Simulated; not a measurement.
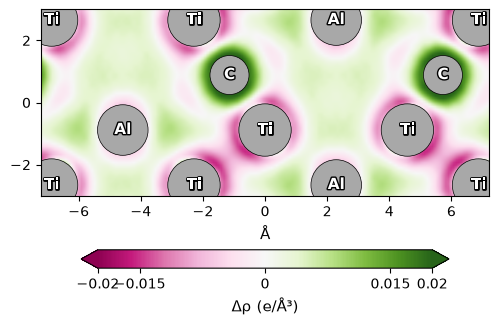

Ti2AlC. Difference of the valence pseudo-densities of two functionals at the same geometry, on the (110) plane of the calculation cell: one of PBEsol and r2SCAN less the other.

Both computed with an electronic-structure code (plane waves, PAW), on the same k-point mesh. Grey discs cover the atomic cores.

```
CELL_PARAMETERS angstrom
3.06633 0.00000 0.00000
-1.53317 2.65552 0.00000
0.00000 0.00000 13.74398
ATOMIC_POSITIONS crystal
Ti 0.33333 0.66667 0.08325
Ti 0.66667 0.33333 0.58325
Ti 0.66667 0.33333 0.91675
Ti 0.33333 0.66667 0.41675
Al 0.33333 0.66667 0.75000
Al 0.66667 0.33333 0.25000
C 0.00000 0.00000 0.00000
C 0.00000 0.00000 0.50000
```

**Which was subtracted from which, and what does the map show?**

It is r2SCAN less PBEsol. Against PBEsol, r2SCAN gives less density around Ti (−0.006 e/Å³ on average at 1.1 Å from the nucleus), more density around C (+0.017 e/Å³ on average at 0.8 Å from the nucleus), more density in the space between the atoms (+0.004 e/Å³ on average) and a change of −0.008 e/Å³ at the midpoint of Ti–Ti.

Wall-clock times with 8 atoms in the input: PBEsol single point, 66 s; r2SCAN single point, 96 s. They ran on 2 threads of Arm Neoverse V1. Each time covers all that its run computed. The hosts were shared, so the times are rough. The program was a development build.
